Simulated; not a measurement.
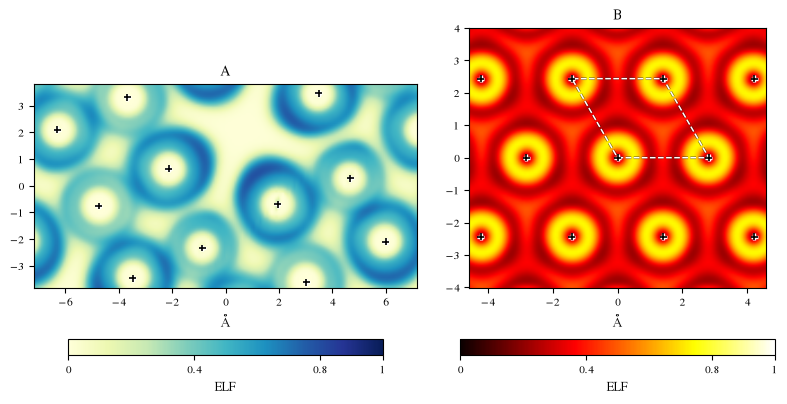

The electron localisation function of 2 systems, each on a plane through atoms (crosses mark nuclei in the plane).

Method: Kohn-Sham DFT of a periodic cell, PBE, built-in PAW.

System 1: Re, the (001) plane of the conventional cell. Space group P6₃/mmc; computed pressure about −14 GPa in this cell.

```
CELL_PARAMETERS angstrom
2.81495 0.00000 0.00000
-1.40747 2.43782 0.00000
0.00000 0.00000 4.54564
ATOMIC_POSITIONS crystal
Re 0.66667 0.33333 0.75000
Re 0.33333 0.66667 0.25000
```

System 2: Ge2Sb2Te5, the (010) plane of the conventional cell. Space group Cm; a cell that goes back to a database of computed crystals (as listed there, or changed since), not necessarily the ambient phase.

```yaml
crystal:
  lattice:
    - [0.12211, 0.00000, -13.67269]
    - [0.00000, 6.12121, 0.00000]
    - [6.87251, 0.00000, 6.76711]
  atoms:
    - { symbol: Te, position: [0.71562, 0.50000, 0.81502] }
    - { symbol: Te, position: [0.21562, 0.00000, 0.81502] }
    - { symbol: Te, position: [0.60468, 0.00000, 0.40608] }
    - { symbol: Te, position: [0.10468, 0.50000, 0.40608] }
    - { symbol: Te, position: [0.50635, 0.50000, 0.01162] }
    - { symbol: Te, position: [0.00635, 0.00000, 0.01162] }
    - { symbol: Te, position: [0.90385, 0.50000, 0.61837] }
    - { symbol: Te, position: [0.40385, 0.00000, 0.61837] }
    - { symbol: Te, position: [0.80998, 0.00000, 0.21525] }
    - { symbol: Te, position: [0.30998, 0.50000, 0.21525] }
    - { symbol: Sb, position: [0.81480, 0.50000, 0.20558] }
    - { symbol: Sb, position: [0.31480, 0.00000, 0.20558] }
    - { symbol: Sb, position: [0.68066, 0.00000, 0.79305] }
    - { symbol: Sb, position: [0.18066, 0.50000, 0.79305] }
    - { symbol: Ge, position: [0.57789, 0.50000, 0.35647] }
    - { symbol: Ge, position: [0.07789, 0.00000, 0.35647] }
    - { symbol: Ge, position: [0.98618, 0.50000, 0.97856] }
    - { symbol: Ge, position: [0.48618, 0.00000, 0.97856] }
```

### Which map belongs to which system?

Panel A is system 2, Ge2Sb2Te5: the plane holds Te, Sb and Ge. Ge–Te (2.74 Å): the ELF peaks at about 0.70 in the valence shell of Te, 1.3 Å from its nucleus, and is about 0.70 at the midpoint. Panel B is system 1, Re: the plane holds Re. Re–Re (2.81 Å): the ELF is about 0.40 at the midpoint.

Wall-clock times: PBE single point (2 atoms), 1.1 s on 2 threads; PBE cell relaxation (9 atoms), 8.7 min on 4 threads. They ran on Arm Neoverse V2. Launch command of the longer: `dft run input.yaml --threads 4 --pin off --max-ram 11264MiB --backend cpu --events-out ev --progress --plain --runs-dir out`. The times give a sense of scale, and aren't a controlled comparison. The hosts were shared, and the program was a development build.
